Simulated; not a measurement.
## Geometry relaxation, with input and output: GeSi (part 2 of 2)

GeSi (P6₃mc, 4 atoms in the cell); DFT r2SCAN, scalar-relativistic, plane waves, PAW, no spin polarisation; cutoff 500 eV, 12×12×4 k-mesh, Gaussian smearing of 0.02 eV. The structure derives from a Materials Project entry.

### Output, continued
```
--- Stress (GPa, compression-positive) ---
       -0.010816       0.000000       0.000000
        0.000000      -0.010816       0.000000
        0.000000       0.000000       0.007173
  P = ⅓ Tr σ = -0.0048 GPa (-0.048 kbar)
--- Band table (eV; the first three rows and the last of 57) ---
  k-point 0: bands = ["-17.5766", "-17.5766", "-17.5731", "-17.5731", "-17.5699", "-17.5699", "-17.5431", "-17.5431", "-17.5388", "-17.5388", "-5.6139", "-3.3608", "-0.1831", "5.9119", "5.9119", "7.2359", "7.5710", "7.5710", "8.3569", "9.4999", "9.8027", "9.8027"]
  k-point 1: bands = ["-17.5766", "-17.5765", "-17.5727", "-17.5727", "-17.5704", "-17.5704", "-17.5424", "-17.5424", "-17.5394", "-17.5394", "-5.4097", "-3.9464", "0.8083", "5.3376", "6.0821", "6.0821", "7.1992", "7.1992", "8.5639", "9.9923", "10.1659", "10.1659"]
  k-point 2: bands = ["-17.5765", "-17.5765", "-17.5716", "-17.5716", "-17.5716", "-17.5716", "-17.5409", "-17.5409", "-17.5409", "-17.5409", "-4.8172", "-4.8172", "2.8721", "2.8721", "6.5589", "6.5589", "6.5589", "6.5589", "9.1588", "9.1588", "10.9085", "10.9085"]
  k-point 56: bands = ["-17.5767", "-17.5767", "-17.5668", "-17.5668", "-17.5659", "-17.5659", "-17.5405", "-17.5405", "-17.5404", "-17.5404", "-2.2489", "-2.2489", "-0.4913", "-0.4913", "2.9049", "2.9049", "5.3532", "5.3532", "9.2485", "9.2485", "11.6637", "11.6637"]
--- Relaxed structure (3 steps of the walk, 3 accepted, 1 SCFs on fresh bases) ---
  F+E_penalty+E_count = -9883.83551085 eV   max|allowed force component| = 1.380e-3 eV/Å   (the final SCF, on the basis selected at the relaxed cell)
  cell:  # Å, volume = 85.2004 Å³
    - [3.9043776430099775, 6.836588794495679e-34, -8.688164926338258e-34]
    - [-1.9521888215049887, 3.38129022481465, -3.4267832241113126e-34]
    - [0.0, -3.788580504849704e-33, 6.45367966717395]
  atoms:
    - { symbol: Si, position: [0.6666666666666665, 0.3333333333333332, 0.8744661518429652] }
    - { symbol: Si, position: [0.3333333333333332, 0.6666666666666664, 0.374466151842965] }
    - { symbol: Ge, position: [0.6666666666666665, 0.3333333333333332, 0.5005328481570349] }
    - { symbol: Ge, position: [0.3333333333333332, 0.6666666666666664, 0.0005328481570349904] }
```

### Trajectory as extended XYZ (Å, eV, eV/Å), 4 frames, from step=1 to step=4
```
4
Lattice="3.9045 0.0000 0.0000 -1.9522 3.3814 0.0000 0.0000 0.0000 6.4508" Properties=species:S:1:pos:R:3:forces:R:3 step=1 energy=-9883.83547 pressure_GPa=0.03
Si    1.9522    1.1271    5.6419    0.0000   0.0000  -0.0173
Si    0.0000    2.2542    2.4165    0.0000   0.0000  -0.0173
Ge    1.9522    1.1271    3.2279    0.0000   0.0000   0.0173
Ge    0.0000    2.2542    0.0025    0.0000   0.0000   0.0173
4
Lattice="3.9030 0.0000 0.0000 -1.9515 3.3801 0.0000 0.0000 0.0000 6.4574" Properties=species:S:1:pos:R:3:forces:R:3 step=2 energy=-9883.83548 pressure_GPa=0.00
Si    1.9515    1.1267    5.6462    0.0000   0.0000   0.0058
Si    0.0000    2.2534    2.4175    0.0000   0.0000   0.0058
Ge    1.9515    1.1267    3.2326    0.0000   0.0000  -0.0058
Ge    0.0000    2.2534    0.0040    0.0000   0.0000  -0.0058
4
Lattice="3.9044 0.0000 0.0000 -1.9522 3.3813 0.0000 0.0000 0.0000 6.4537" Properties=species:S:1:pos:R:3:forces:R:3 step=3 energy=-9883.83550 pressure_GPa=-0.00
Si    1.9522    1.1271    5.6435    0.0000   0.0000   0.0014
Si    0.0000    2.2542    2.4167    0.0000   0.0000   0.0014
Ge    1.9522    1.1271    3.2303    0.0000   0.0000  -0.0014
Ge    0.0000    2.2542    0.0034    0.0000   0.0000  -0.0014
4
Lattice="3.9044 0.0000 0.0000 -1.9522 3.3813 0.0000 0.0000 0.0000 6.4537" Properties=species:S:1:pos:R:3:forces:R:3 step=4 energy=-9883.83551 pressure_GPa=-0.00
Si    1.9522    1.1271    5.6435    0.0000   0.0000   0.0014
Si    0.0000    2.2542    2.4167    0.0000   0.0000   0.0014
Ge    1.9522    1.1271    3.2303    0.0000   0.0000  -0.0014
Ge    0.0000    2.2542    0.0034    0.0000   0.0000  -0.0014
```

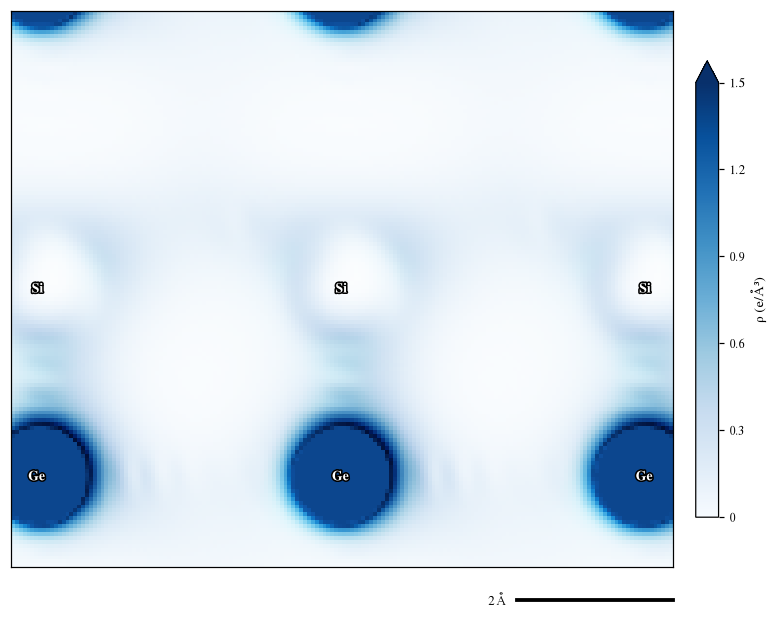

*Valence electron density on the (100) plane of the conventional cell.*

Atoms in the plane: Si and Ge. Si–Ge (2.41 Å): ρ at the midpoint is about 0.52 e/Å³. Away from the nuclei the density in this plane falls to 0.03 e/Å³ at its lowest. In a PAW calculation such maps are meaningful between the atoms, not at the nuclei.

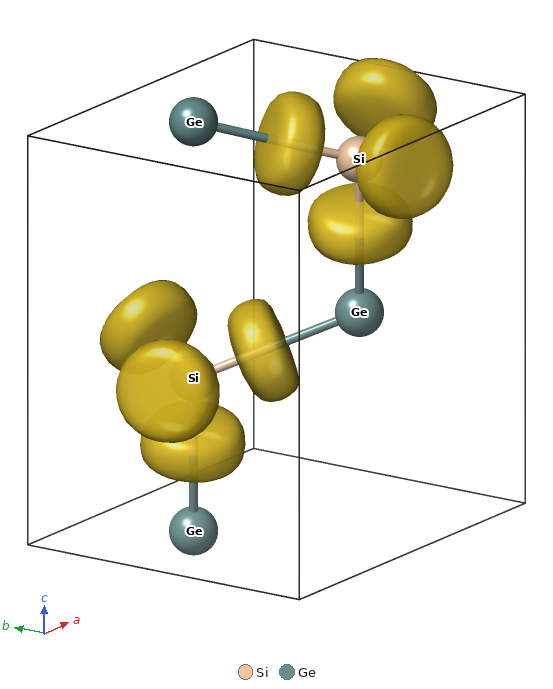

*Isosurface of the ELF at 0.75 (yellow), seen at an oblique angle. Core shells and regions of very low density are left out. Sticks mark near contacts. The outline is the cell set on symmetry axes.*

Values along some short contacts:

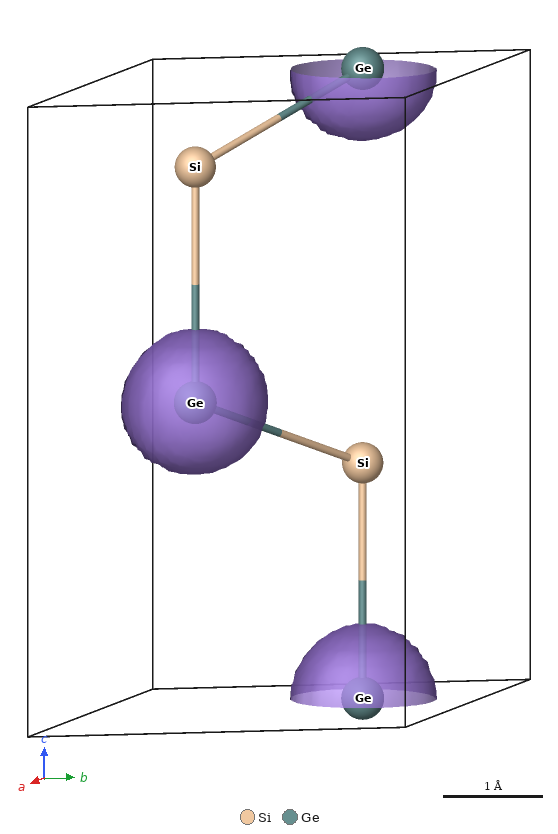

*Isosurface of the valence pseudo-density at 1 e/Å³ (purple), seen slightly off an axis. Sticks mark near contacts. The outline is the cell set on symmetry axes.*

At this value the density breaks into separate islands; it holds about 55 % of the electrons treated as valence (semicore included). It is pinched off along the Si–Ge (2.40 Å) contacts. On the grid the lowest density along these lines, outside the cores, is 0.52 e/Å³ (Si–Ge, 2.40 Å).

The run was set up as follows.

### The input
```yaml
crystal:
  lattice:
    - [3.9044512986, 0.0, 0.0]
    - [-1.9522256493, 3.3813540124, 0.0]
    - [0.0, 0.0, 6.450783]
  atoms:
    - { symbol: Si, position: [0.66666667, 0.33333333, 0.874607] }
    - { symbol: Si, position: [0.33333333, 0.66666667, 0.374607] }
    - { symbol: Ge, position: [0.66666667, 0.33333333, 0.500392] }
    - { symbol: Ge, position: [0.33333333, 0.66666667, 0.000392] }
basis:
  ecutwfc: 500
kpoints:
  mp_grid: { grid: [12, 12, 4] }
hamiltonian:
  xc: r2scan
scf:
  occupations: { method: gaussian, width: 0.02 }
output:
  forces: true
  stress: true
  eigenvalues: true
  write_density: true
  write_potential: true
  elf: true
  volumetric_format: npy
relax:
  adjacent_minimum: "off"
  f_tol: 0.005
  max_steps: 80
  cell: { stress_tol: 0.05 }
```

Command:
```bash
dft run input.yaml --threads 1 --pin off --max-ram 2560MiB --backend cpu --events-out ev --progress --plain --runs-dir out
```

### Key numbers

| quantity | value |
| --- | --- |
| outcome | converged |
| space group (tolerance 0.01 Å) | P6₃mc (186) |
| electrons treated | 36 |
| free energy | −9883.8355 eV |
| Fermi energy | 7.902 eV |
| gap on the k-point mesh | 0.66 eV |
| pressure | 0.00 GPa |
| final volume | 85.20 Å³ |
| largest force (length of the vector) at the end | 0.001 eV/Å |
| final cell | a = 3.904 Å, b = 3.904 Å, c = 6.454 Å, α = 90.00°, β = 90.00°, γ = 120.00° |
| hardware | 1 thread of Intel Xeon @ 2.50GHz (Skylake/Cascade Lake), 192 GiB of memory available, shared host |
| wall time | 2.2 min |
| peak memory | 0.61 GiB |
